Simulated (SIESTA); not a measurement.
# RuSi: 7 runs along one coordinate

System: RuSi (Pm-3m, 2 atoms in the cell).
Method: Kohn-Sham DFT of a periodic cell, LDA, PseudoDojo 0.4 standard, converted to PSML, no spin polarisation (SIESTA 5.4.2).

The 7 runs differ only in the geometry, by an even scaling of the cell at fixed fractional positions. The structure derives from a Materials Project entry.

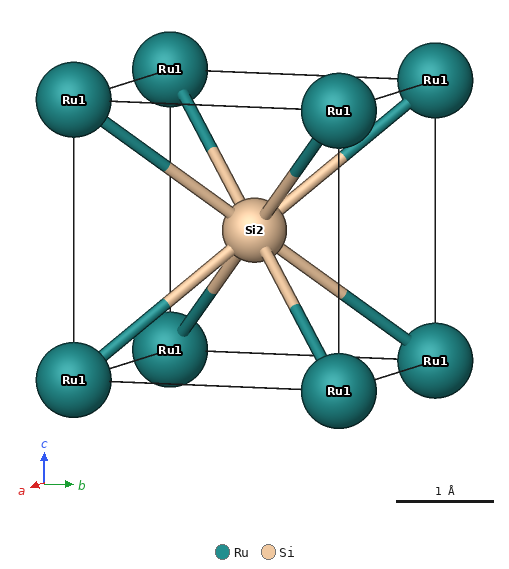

Figure 1. The structure of run 4 (ball-and-stick view of the cell of the calculation, seen slightly off an axis; atoms are numbered from 1 in the order of the input).

### Input of run 4
```
SystemName                      SiRu
SystemLabel                     SiRu
NumberOfSpecies                 2
NumberOfAtoms                   2
%block ChemicalSpeciesLabel
  1  44 Ru
  2  14 Si
%endblock ChemicalSpeciesLabel

LatticeConstant                 1.0 Ang
%block LatticeVectors
     2.9161240700     0.0000000000     0.0000000000
     0.0000000000     2.9161240700     0.0000000000
     0.0000000000     0.0000000000     2.9161240700
%endblock LatticeVectors
AtomicCoordinatesFormat         Fractional
%block AtomicCoordinatesAndAtomicSpecies
     0.0000000000     0.0000000000     0.0000000000  1  Ru
     0.5000000000     0.5000000000     0.5000000000  2  Si
%endblock AtomicCoordinatesAndAtomicSpecies

%block kgrid.MonkhorstPack
    9   0   0  0.0
    0   9   0  0.0
    0   0   9  0.0
%endblock kgrid.MonkhorstPack
XC.Functional                   LDA
XC.Authors                      PW92
PAO.BasisSize                   DZP
PAO.EnergyShift                 0.003 Ry
Mesh.Cutoff                     800 Ry
OccupationFunction              FD
ElectronicTemperature           0.05 eV
MaxSCFIterations                120
SCF.MustConverge                false
SCF.Mixer.Method                Pulay
SCF.Mixer.Weight                0.25
SCF.Mixer.History               8
SCF.DM.Tolerance                5.0e-05
SCF.H.Tolerance                 1.0e-03 eV
WriteForces                     true
Charge.Mulliken                 end
%block PAO.Basis
  Ru 5
  n=4 0 2
    3.003 0.000
  n=5 0 2
    8.463 0.000
  n=4 1 2
    3.442 0.000
  n=5 1 1
    8.463
  n=4 2 2
    5.937 0.000
%endblock PAO.Basis
```

Command:
```bash
siesta SiRu.fdf > SiRu.out 2>&1
```

Run 6 differs from it as follows:
```diff
-     2.9161240700     0.0000000000     0.0000000000
-     0.0000000000     2.9161240700     0.0000000000
-     0.0000000000     0.0000000000     2.9161240700
+     2.9544985242     0.0000000000     0.0000000000
+     0.0000000000     2.9544985242     0.0000000000
+     0.0000000000     0.0000000000     2.9544985242
```

### Results, with one run withheld

```tsv
run	volume per atom (Å³)	free energy per atom, from the lowest run given (meV)	pressure (GPa)
1	11.655	26.54	15.56
2	11.903	8.08	8.42
3	12.151	0.00	2.22
4	12.399	0.91	−3.36
5	12.647	10.22	−8.55
6	12.895	?	?
7	13.143	50.61	−17.19
```

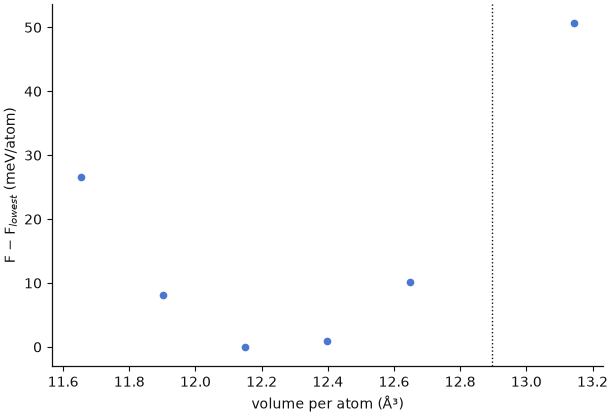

Figure 2. Free energy per atom of the runs given; the dotted line marks run 6.

Estimate the energy of run 6 from the others.

A cubic polynomial in V^(−2/3) (the Birch–Murnaghan form), fitted to the 6 runs given, misses them by at most 0.07 meV per atom. With x = V^(−2/3) − 0.18767 Å⁻², it reads F = −0.51046 − 757.23 x + 6.8395e+05 x² + 70882 x³ (meV per atom). At run 6 it gives 27.03 meV per atom, and the run itself gives 27.04. The slope of the fit gives a pressure −dF/dV of −13.12 GPa there, and the run prints −13.15 GPa. The fit has its minimum at 12.246 Å³ per atom, where V d²F/dV² gives 282 GPa: the bulk modulus at this level, since symmetry fixes the shape and the positions.

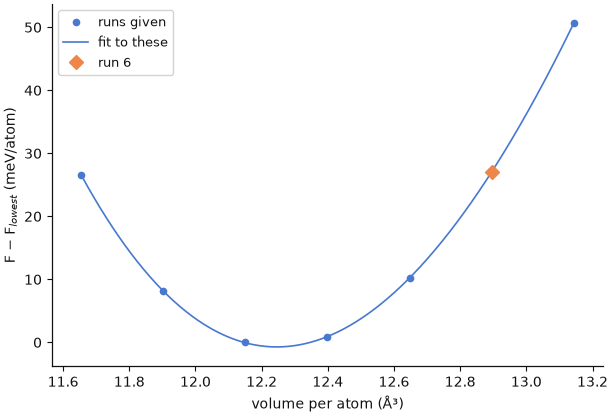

Figure 3. The fit and the withheld run.

### Some lines of the output (run 6)
```
[...]
outcell: Cell volume (Ang**3)        :     25.7900
stepf: Fermi-Dirac step function
siesta: Etot    =     -2864.636306
siesta: FreeEng =     -2864.639435
        iscf     Eharris(eV)        E_KS(eV)     FreeEng(eV)     dDmax    Ef(eV) dHmax(eV)
siesta: E_KS(eV) =            -2868.8083
siesta: E_KS - E_eggbox =     -2868.8083
siesta: Etot    =     -2868.808305
siesta: FreeEng =     -2868.811764
siesta:         Fermi =      -5.496224
siesta: Cell volume =         25.789999 Ang**3
    Orbital volume contribution        =           2.500643 eV
```

Notes: Points of doubt noted for this run: mulliken charges of long orbitals. With a small basis of atomic orbitals these values can differ much from converged plane-wave results.

Cost: 7 timed runs behind this (LDA single point; inputs of 2 atoms) took 71 to 98 s of wall time each (median 89 s), on one thread of Arm Neoverse V1. Launch command of the longest: `siesta < SiRu.fdf > SiRu.out 2>&1`. The hosts were shared with other jobs, which can slow a run.
